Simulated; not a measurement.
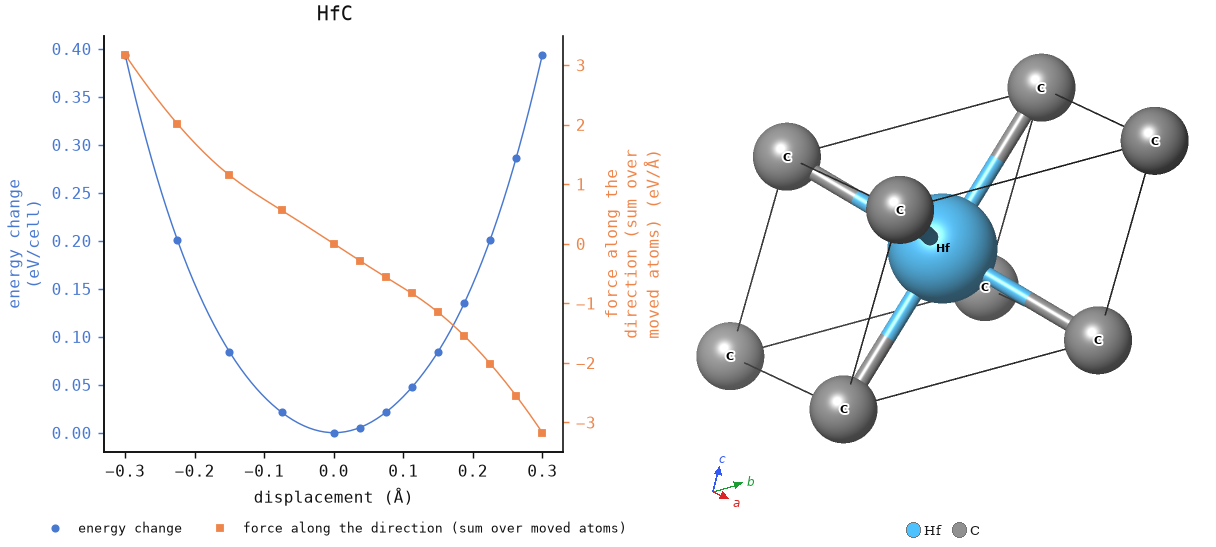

The figure shows the energy change and force along the direction (sum over moved atoms) against displacement for HfC, space group Fm-3m (No. 225). The cell is drawn beside the plot.

Structure:
```xyz
2
Lattice="0.0000 2.3250 2.3250 2.3250 0.0000 2.3250 2.3250 2.3250 0.0000" Properties=species:S:1:pos:R:3 pbc="T T T"
Hf    2.3250    2.3250    2.3250
C     0.0000    0.0000    0.0000
```

Method: all atoms of one element of a crystal moved along a line, all else fixed, by plane-wave density functional theory with PAW datasets, free energies less that of the undisturbed cell; scalar-relativistic. Level: PBEsol, no spin polarisation.

- wave cutoff: 420 eV
- k mesh: 18×18×18
- occupations: Gaussian
- smearing width: 0.15 eV
- k shift: (0, 0, 0) (mesh steps)
- start: as given
- moved element: C
- direction: (0, 1, 0) (Cartesian unit vector)

The points at displacement −0.225, −0.075, 0.15 and 0.3 follow from computed ones by symmetry.

Q: Does the undistorted structure sit at the bottom of the curve?

A: Yes: the energy rises on both sides of the starting structure, which is therefore a minimum along this path.

Q: What does the force along the direction (sum over moved atoms) do across the range?

A: It falls from 3.17 eV/Å at displacement −0.3000 Å to −3.17 eV/Å at 0.3000 Å, and changes sign near 0.000 Å.

Caveats: reference crystal is not relaxed.

Time and hardware: 9 of the runs behind this (PBEsol single point; inputs of 2 atoms) took 8.2 to 24 s of wall time each (median 23 s), on one thread of Arm Neoverse V1. Launch command: `dft run input.yaml --threads 1 --pin off --max-ram 2560MiB --backend cpu --events-out ev --progress --plain --runs-dir out`. The hosts were shared, so the times are rough. The program was a development build.
